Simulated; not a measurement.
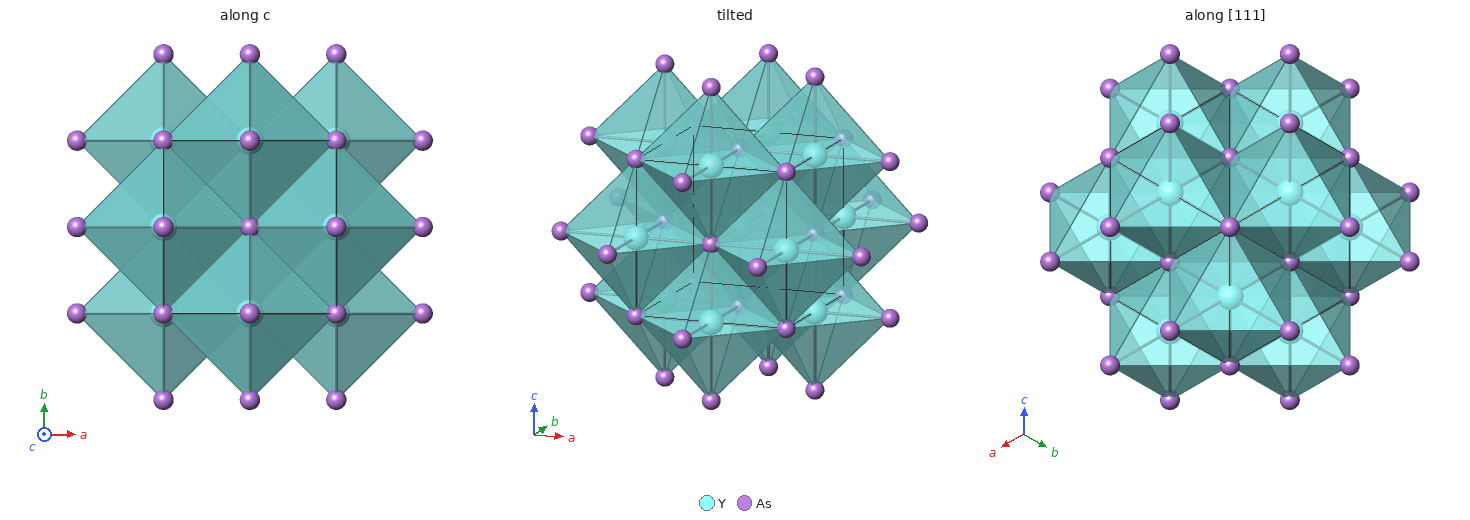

This polyhedral model is shown along the c axis, slightly off an axis and along [111]. Atoms at the boundary of the conventional unit cell (the box) are drawn once for each face, edge or corner they touch. A few atoms beyond the faces are included.

The bonds drawn are As–Y up to 3.66 Å (cut-off distances).

The composition is YAs.

**To which structure type does it belong?**

Rock salt (NaCl type).

**What is Y bonded to?**

Six As in an octahedral arrangement.

**What is the topology of the bonding, in broad terms?**

The bonds build a three-dimensional framework.

The model was built from a structure as deposited in the Crystallography Open Database. Earlier steps of the study may have refined or changed the cell and positions. It was run through an electronic-structure code as a DFT input.

Run time: a run of the PBE single point behind this (2 atoms in its input) took 1.6 s of wall time on one thread of Arm Neoverse V1. The host was shared, so the time is rough. The program was a development build.
